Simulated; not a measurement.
BiF$_{3}$

Input

```
crystal:
  lattice:
    - [0.0, 2.89265, 2.89265]
    - [2.89265, 0.0, 2.89265]
    - [2.89265, 2.89265, 0.0]
  atoms:
    - { symbol: Bi, position: [0.0, 0.0, 0.0] }
    - { symbol: F, position: [0.5, 0.5, 0.5] }
    - { symbol: F, position: [0.25, 0.25, 0.25] }
    - { symbol: F, position: [0.75, 0.75, 0.75] }
basis:
  ecutwfc: 420
kpoints:
  mp_grid: { grid: [8, 8, 8] }
hamiltonian:
  xc: pbe
  dispersion: d3bj
scf:
  occupations: { method: gaussian, width: 0.02 }
output:
  forces: true
  stress: true
  eigenvalues: true
  write_density: true
  write_potential: true
  elf: true
  volumetric_format: npy
relax:
  adjacent_minimum: "off"
  f_tol: 0.005
  max_steps: 80
  cell: { stress_tol: 0.05 }
```

Run with:

```sh
dft run input.yaml --threads 1 --pin off --max-ram 2560MiB --backend cpu --events-out ev --progress --plain --runs-dir out
```

Below, planes, directions and counts refer to the conventional cell (a = 5.75 Å, b = 5.75 Å, c = 5.75 Å, α = 90.00°, β = 90.00°, γ = 90.00°).

The fields are those of the relaxed geometry.

Space group Fm-3m.

Computed with DFT PBE+D3(BJ), scalar-relativistic, plane waves, PAW.

Core electrons are frozen (PAW), and the valence fields are smoothed inside the atomic spheres.

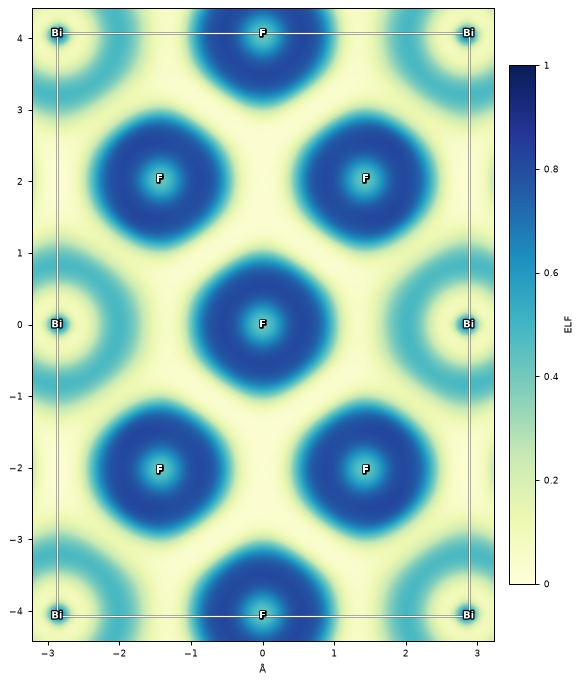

Figure 1. Electron localisation function on the (101) plane of the conventional cell.

### Read the bonding off the picture.

The plane passes through Bi and F nuclei. Bi–F (2.49 Å): the ELF is about 0.15 at the midpoint (no shared electron pair shows on this line). The features right at Bi lie inside the PAW spheres, where the map follows smoothed inner orbitals and isn't to be read closely.

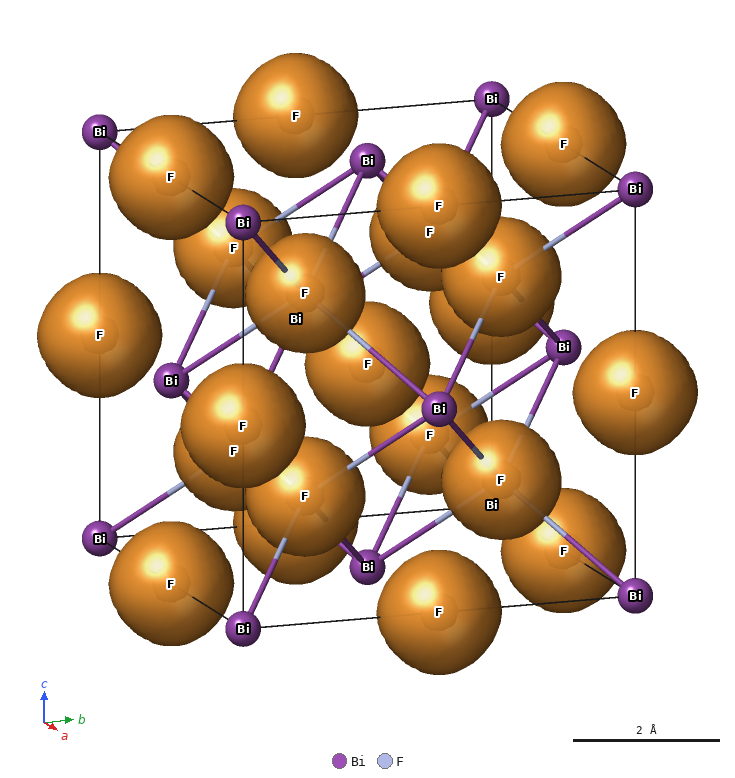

Figure 2. Isosurface of the electron localisation function at 0.65 (orange), seen slightly off an axis. Core shells and regions of very low density are left out. Sticks mark near contacts.

### Identify the bonds, lone pairs and shells in this picture.

The surface consists of twelve regions wrapped around F (the valence shell of each), counted in one cell of 16 atoms. Regions shared between cells count once.

### Metal or insulator at this level of theory?

It is gapped, with a Kohn–Sham gap of 4.1 eV at the computed k-points, an upper bound to the gap of this method.

Time and hardware: a run of the PBE+D3(BJ) cell relaxation behind this (4 atoms in its input) took 11 s (wall time) on one thread of Arm Neoverse V2. The host was shared with other jobs. The program was a development build.
